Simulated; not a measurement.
## Two runs on MoS₂

System: MoS₂ (R-3m, 3 atoms in the cell).
Method of run A: Kohn-Sham DFT of a periodic cell, PBEsol, built-in PAW, no spin polarisation.

The structure derives from an entry of the Crystallography Open Database. Text and figures count atoms from 1; the logs count them from 0 in places.

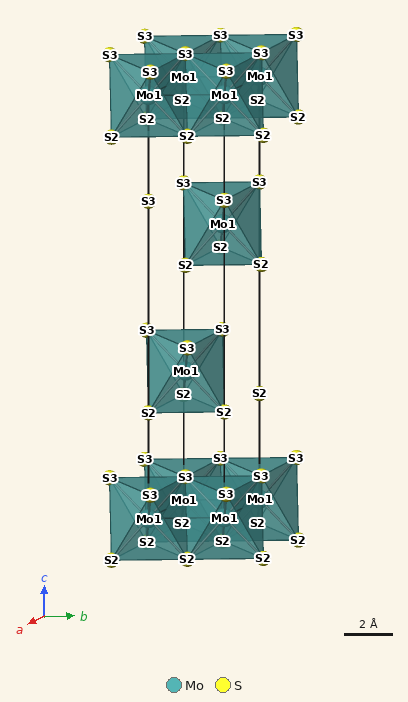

Figure 1. The input geometry (polyhedral view of the cell 3 times as large as that of the calculation, set on its symmetry axes, seen at an oblique angle; polyhedra are completed across the faces of the cell; atoms are numbered from 1 in the order of the input).

Input file, run A:
```yaml
crystal:
  lattice:
    - [1.5855, 0.9153888518, 6.1149966667]
    - [-1.5855, 0.9153888518, 6.1149966667]
    - [0.0, -1.8307777036, 6.1149966667]
  atoms:
    - { symbol: Mo, position: [0.0, 0.0, 0.0] }
    - { symbol: S, position: [0.25, 0.25, 0.25] }
    - { symbol: S, position: [0.75, 0.75, 0.75] }
hamiltonian:
  xc: pbesol
  pseudopotentials: { kind: paw }
kpoints:
  mp_grid: { grid: [10, 10, 10] }
scf:
  occupations: { method: fermi_dirac, width: 0.05 }
output:
  forces: true
  stress: true
  eigenvalues: true
  write_density: true
  write_potential: true
  elf: true
  volumetric_format: npy
relax:
  f_tol: 0.01
  max_steps: 40
  cell: { stress_tol: 0.05 }
```

Launched with:
```bash
dft run input.yaml --threads 2 --pin off --max-ram 5632MiB --backend cpu --events-out ev --progress --plain --runs-dir out
```

Hardware: 2 threads of Intel Xeon @ 2.50GHz (Skylake/Cascade Lake), 189 GiB of memory available, shared host.

Output, shortened to warnings, some set-up lines, iterations and results (run A):
```
Basis set: ecut = 420 eV, 1023 PW (Γ), FFT grids on a1−a2, a2, −a2+a3, exchange–correlation on 48×90×48 points (8 copies of the dense FFT grid, shifted against one another)
Symmetry: 12 space group operations
k-points: 116 of 1000
Initial density: superposition of atomic densities (neutral atoms: chi_scale 0, normalization atom), corrected by the library's trained network
[...]
SCF iter   1: F=—  HF=-6669.331182 eV  |F-HF|=—  |Δ(HF+E_count)|=         —  Δρ=6.68e-3  dr2=1.74e-2  ethr=1.77e-3  ⟨swp⟩=5.9  Hψ=10792  notcnv=0
SCF iter   2: F=—  HF=-6669.328824 eV  |F-HF|=—  |Δ(HF+E_count)|=   2.36e-3  Δρ=2.96e-3  dr2=7.60e-3  ethr=6.71e-5  ⟨swp⟩=2.0  Hψ=4562  notcnv=0
SCF iter   3: F=—  HF=-6669.326682 eV  |F-HF|=—  |Δ(HF+E_count)|=   2.14e-3  Δρ=6.01e-4  dr2=8.41e-4  ethr=2.92e-5  ⟨swp⟩=2.0  Hψ=2893  notcnv=0
SCF iter   4: F=—  HF=-6669.326547 eV  |F-HF|=—  |Δ(HF+E_count)|=   1.35e-4  Δρ=1.75e-4  dr2=1.55e-5  ethr=3.23e-6  ⟨swp⟩=2.0  Hψ=2656  notcnv=0
SCF iter   5: F=—  HF=-6669.326546 eV  |F-HF|=—  |Δ(HF+E_count)|=   1.08e-6  Δρ=5.21e-5  dr2=1.43e-6  ethr=5.95e-8  ⟨swp⟩=2.1  Hψ=2950  notcnv=0
[... 33 lines ...]
SCF iter   7: F=-6669.372359 eV  HF=-6669.372359 eV  |F-HF|=0.00e0  |Δ(HF+E_count)|=    0.00e0  Δρ=6.96e-9  dr2=5.71e-14  ethr=1.00e-12  ⟨swp⟩=1.0  Hψ=1972  notcnv=0
SCF iter   8: F=-6669.372359 eV  HF=-6669.372359 eV  |F-HF|=0.00e0  |Δ(HF+E_count)|=  1.82e-12  Δρ=1.16e-9  dr2=9.39e-16  ethr=1.00e-12  ⟨swp⟩=1.0  Hψ=1972  notcnv=0
SCF iter   9: F=-6669.372359 eV  HF=-6669.372359 eV  |F-HF|=1.82e-12  |Δ(HF+E_count)|=  1.82e-12  Δρ=3.62e-10  dr2=9.77e-17  ethr=1.00e-12  ⟨swp⟩=2.8  Hψ=5517  notcnv=0
SCF 5 converged in 9 iterations: F = -6669.372359 eV  dr2 = 9.77e-17
relax step   5: F+E_penalty+E_count = -6669.37235896 eV  Δ(F+E_penalty+E_count) = +1.348e-4 eV  max|allowed force component| = 1.114e-3 eV/Å  Δτ_max = 0.0000 Å  P = -0.000 …
basis re-selected at this cell: Δ(F+E_penalty+E_count) = +1.348e-4 eV, ΔP = -0.000 GPa vs the last step (what re-selecting the basis moved, of the pressure what is left beyond the Pulay correction that the steps carried, after the strain that the cell walked since its last selection, with what the …
SCF converged after 9 iterations
Free energy (F): -6669.372359 eV
Harris-Foulkes:  -6669.372359 eV  (|F-HF|=1.82e-12)
Internal energy: -6669.365255 eV  (E = F + TS)
E sigma→0 (E₀):  -6669.368807 eV
Entropy (-TS):   -0.007104 eV (-2.368 meV/atom)
Fermi energy:    11.614365 eV
--- Per-component energies (eV) ---
  E_band       = -141.974803
  E_kinetic    = 656.006034
  E_local      = -1868.604534  (includes V_loc(G=0)·N_el)
  E_nonlocal   = 201.753529
  E_hartree    = 713.958075
  E_xc         = -375.418038
  E_vxc        = -404.260573  (∫ρ·V_xc dr)
  E_paw        = -4311.936116  (= ΣΔE_a)
  E_vpaw       = -154.785448  (= ΣTr[D̂ρ^β])
  E_aug_tail   = 0.000040  (compensation charges beyond the density's cutoff)
  E_ewald      = -1685.457442
  E_core_change = 0.333198  (= ΣΔE_core)
  E_smearing   = -0.007104  (= −TS)
  E_closure    = 0.000000  (closes the sum)
  Σ components = -6669.372359   (vs F -6669.372359, Δ=0.00e0)
--- Forces (eV/Å), atoms counted from 1 ---
  atom   1  Mo    -0.00000000    -0.00000000    -0.00000000
  atom   2  S      0.00000000    -0.00000000    -0.00111375
  atom   3  S     -0.00000000     0.00000000     0.00111375
  max |Σ_I F_I| component: 1.45e-19 eV/Å
--- Stress (GPa, compression-positive) ---
       -0.016596       0.000000       0.000000
        0.000000      -0.016596      -0.000000
        0.000000      -0.000000       0.032194
  P = ⅓ Tr σ = -0.0003 GPa (-0.003 kbar)
--- Relaxed structure (4 steps of the walk, 4 accepted, 1 SCFs on fresh bases) ---
  F+E_penalty+E_count = -6669.37235896 eV   max|allowed force component| = 1.114e-3 eV/Å   (the final SCF, on the basis selected at the relaxed cell)
  cell:  # Å, volume = 51.5871 Å³
    - [1.5630194991578612, 0.902409728587425, 6.0956778136477]
    - [-1.5630194991578612, 0.902409728587425, 6.0956778136477]
    - [-7.829122656408309e-33, -1.80481945717485, 6.0956778136477]
  atoms:
    - { symbol: Mo, position: [-3.940048200188123e-21, -3.940048200188508e-21, -3.9400482001883865e-21] }
[...]
```

For run B the input was changed thus:
```diff
+  dispersion: d3bjatm
```

Predict how the results change.

The total energies belong to different models, so their difference says nothing on which is more stable or more accurate. The volume per atom goes from 17.20 to 16.07 Å³. The SCF takes 42 iterations over all geometry steps against 33.

Output, shortened to warnings, some set-up lines, iterations and results (run B):
```
Basis set: ecut = 420 eV, 1023 PW (Γ), FFT grids on a1−a2, a2, −a2+a3, exchange–correlation on 48×90×48 points (8 copies of the dense FFT grid, shifted against one another)
Symmetry: 12 space group operations
k-points: 116 of 1000
Initial density: superposition of atomic densities (neutral atoms: chi_scale 0, normalization atom), corrected by the library's trained network
[...]
SCF iter   1: F=—  HF=-6670.344839 eV  |F-HF|=—  |Δ(HF+E_count)|=         —  Δρ=6.68e-3  dr2=1.74e-2  ethr=1.77e-3  ⟨swp⟩=5.9  Hψ=10792  notcnv=0
SCF iter   2: F=—  HF=-6670.342481 eV  |F-HF|=—  |Δ(HF+E_count)|=   2.36e-3  Δρ=2.96e-3  dr2=7.60e-3  ethr=6.71e-5  ⟨swp⟩=2.0  Hψ=4562  notcnv=0
SCF iter   3: F=—  HF=-6670.340339 eV  |F-HF|=—  |Δ(HF+E_count)|=   2.14e-3  Δρ=6.01e-4  dr2=8.41e-4  ethr=2.92e-5  ⟨swp⟩=2.0  Hψ=2893  notcnv=0
SCF iter   4: F=—  HF=-6670.340204 eV  |F-HF|=—  |Δ(HF+E_count)|=   1.35e-4  Δρ=1.75e-4  dr2=1.55e-5  ethr=3.23e-6  ⟨swp⟩=2.0  Hψ=2656  notcnv=0
SCF iter   5: F=—  HF=-6670.340203 eV  |F-HF|=—  |Δ(HF+E_count)|=   1.08e-6  Δρ=5.21e-5  dr2=1.43e-6  ethr=5.95e-8  ⟨swp⟩=2.1  Hψ=2950  notcnv=0
[... 46 lines ...]
SCF iter   4: F=—  HF=-6670.458490 eV  |F-HF|=—  |Δ(HF+E_count)|=  4.33e-10  Δρ=4.55e-7  dr2=9.01e-11  ethr=1.93e-12  ⟨swp⟩=2.1  Hψ=3107  notcnv=0
SCF iter   5: F=-6670.458490 eV  HF=-6670.458490 eV  |F-HF|=5.46e-12  |Δ(HF+E_count)|=  9.09e-13  Δρ=7.57e-8  dr2=4.58e-12  ethr=1.00e-12  ⟨swp⟩=1.0  Hψ=1972  notcnv=0
SCF iter   6: F=-6670.458490 eV  HF=-6670.458490 eV  |F-HF|=0.00e0  |Δ(HF+E_count)|=  2.73e-12  Δρ=9.47e-9  dr2=5.22e-14  ethr=1.00e-12  ⟨swp⟩=4.0  Hψ=8129  notcnv=0
SCF 7 converged in 6 iterations: F = -6670.458490 eV  dr2 = 5.22e-14
relax step   7: F+E_penalty+E_count = -6670.45849013 eV  Δ(F+E_penalty+E_count) = +4.269e-4 eV  max|allowed force component| = 4.314e-4 eV/Å  Δτ_max = 0.0000 Å  P = -0.003 …
basis re-selected at this cell: Δ(F+E_penalty+E_count) = +4.269e-4 eV, ΔP = +0.001 GPa vs the last step (what re-selecting the basis moved, of the pressure what is left beyond the Pulay correction that the steps carried, after the strain that the cell walked since its last selection, with what the …
SCF converged after 6 iterations
Free energy (F): -6670.458490 eV
Harris-Foulkes:  -6670.458490 eV  (|F-HF|=0.00e0)
Internal energy: -6670.452385 eV  (E = F + TS)
E sigma→0 (E₀):  -6670.455437 eV
Entropy (-TS):   -0.006105 eV (-2.035 meV/atom)
Fermi energy:    12.740961 eV
--- Per-component energies (eV) ---
  E_band       = -112.346521
  E_kinetic    = 658.104621
  E_local      = -1680.841994  (includes V_loc(G=0)·N_el)
  E_nonlocal   = 201.958870
  E_hartree    = 634.449601
  E_xc         = -376.361975
  E_vxc        = -405.524767  (∫ρ·V_xc dr)
  E_paw        = -4312.053739  (= ΣΔE_a)
  E_vpaw       = -154.942491  (= ΣTr[D̂ρ^β])
  E_aug_tail   = 0.000038  (compensation charges beyond the density's cutoff)
  E_ewald      = -1794.922000
  E_disp       = -1.119004  (pairwise vdW)
  E_core_change = 0.333198  (= ΣΔE_core)
  E_smearing   = -0.006105  (= −TS)
  E_closure    = -0.000000  (closes the sum)
  Σ components = -6670.458490   (vs F -6670.458490, Δ=0.00e0)
--- Forces (eV/Å), atoms counted from 1 ---
  atom   1  Mo     0.00000000     0.00000000    -0.00000000
  atom   2  S      0.00000000    -0.00000000    -0.00043138
  atom   3  S     -0.00000000     0.00000000     0.00043138
  max |Σ_I F_I| component: 1.16e-18 eV/Å
--- Stress (GPa, compression-positive) ---
       -0.005963       0.000000       0.000000
        0.000000      -0.005963       0.000000
        0.000000       0.000000       0.003518
  P = ⅓ Tr σ = -0.0028 GPa (-0.028 kbar)
--- Relaxed structure (6 steps of the walk, 6 accepted, 1 SCFs on fresh bases) ---
  F+E_penalty+E_count = -6670.45849013 eV   max|allowed force component| = 4.314e-4 eV/Å   (the final SCF, on the basis selected at the relaxed cell)
  cell:  # Å, volume = 48.2032 Å³
    - [1.5436765000106243, 0.891242042822833, 5.8394562377460195]
    - [-1.5436765000106243, 0.891242042822833, 5.8394562377460195]
    - [-1.9723641391440624e-32, -1.782484085645666, 5.8394562377460195]
  atoms:
    - { symbol: Mo, position: [2.600431812124287e-19, 2.600431812124301e-19, 2.6004318121243064e-19] }
[...]
```

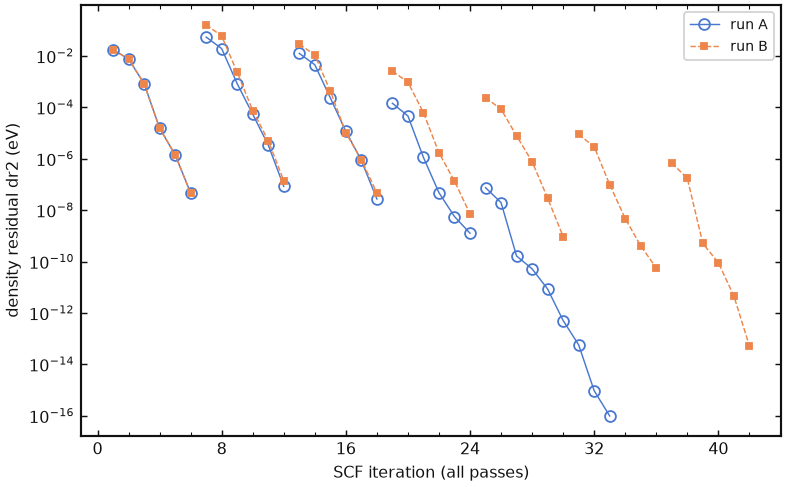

Figure 2. Convergence of the two runs: density residual dr2 against the SCF iteration. A break in a curve parts two SCF passes. Run A takes 33 iterations in all, and run B takes 42.

The two runs side by side:

| quantity | run A | run B |
| --- | --- | --- |
| outcome | converged | converged |
| free energy per atom (eV) | −2223.1241 | −2223.4862 |
| energy per atom, smearing taken to zero (eV) | −2223.1229 | −2223.4851 |
| gap on the mesh (eV) | 0.00 | 0.00 |
| pressure (GPa) | 0.00 | 0.00 |
| volume per atom (Å³) | 17.20 | 16.07 |
| largest force (eV/Å) | 0.001 | 0.000 |
| SCF iterations | 33 | 42 |
| irreducible k-points | 116 | 116 |
| wall time (shared host) | 36 s | 45 s |
